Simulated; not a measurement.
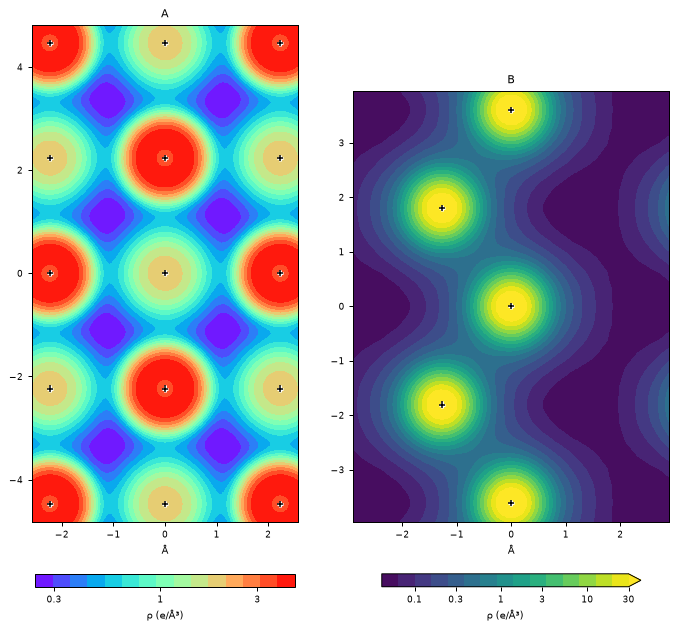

The valence charge density (pseudo) of 2 systems, each on a plane through atoms (crosses mark nuclei in the plane).

Theory: DFT, LDA, PAW with the program's default frozen-core files, scalar-relativistic.

System 1: TaC, the (001) plane of the conventional cell. Space group Fm-3m; a cell that goes back to a database of computed crystals (as listed there, or changed since), not necessarily the ambient phase; computed pressure about −12 GPa in this cell; computed without spin polarisation.

```
Ta C
1.0
     4.46780    0.00000    0.00000
     0.00000    4.46780    0.00000
     0.00000    0.00000    4.46780
Ta C
4 4
Direct
  0.00000 0.00000 0.00000
  0.50000 0.50000 0.00000
  0.50000 0.00000 0.50000
  0.00000 0.50000 0.50000
  0.50000 0.00000 0.00000
  0.00000 0.50000 0.00000
  0.00000 0.00000 0.50000
  0.50000 0.50000 0.50000
```

System 2: Ni, the (011) plane of the conventional cell. Space group Fd-3m; computed pressure about −9 GPa in this cell; spin-polarised.

```cif
data_structure
_symmetry_space_group_name_H-M 'P 1'
_symmetry_Int_Tables_number 1
_cell_length_a 5.1001
_cell_length_b 5.1001
_cell_length_c 5.1001
_cell_angle_alpha 90.000
_cell_angle_beta 90.000
_cell_angle_gamma 90.000
_cell_volume 132.66
loop_
_atom_site_label
_atom_site_type_symbol
_atom_site_fract_x
_atom_site_fract_y
_atom_site_fract_z
_atom_site_occupancy
Ni1 Ni 0.50000 0.00000 0.00000 1
Ni2 Ni 0.00000 0.50000 0.00000 1
Ni3 Ni 0.00000 0.00000 0.50000 1
Ni4 Ni 0.50000 0.50000 0.50000 1
Ni5 Ni 0.75000 0.25000 0.25000 1
Ni6 Ni 0.25000 0.75000 0.25000 1
Ni7 Ni 0.25000 0.25000 0.75000 1
Ni8 Ni 0.75000 0.75000 0.75000 1
```

Which map belongs to which system?

Panel A is system 1, TaC: the plane holds Ta and C. Ta–C (2.23 Å): ρ is about 0.57 e/Å³ halfway. Panel B is system 2, Ni: the plane holds Ni. Ni–Ni (2.21 Å): ρ is about 0.54 e/Å³ halfway.

Timing: of two timed runs behind this (inputs of 2 atoms), the shorter took 4 s of wall time and the longer 12 s, on one thread (processor not recorded). Launch command of the longer: `dft run input.yaml --threads 1 --pin off --max-ram 3072MiB --backend cpu --events-out ev --progress --plain --runs-dir out`. The program was a development build.
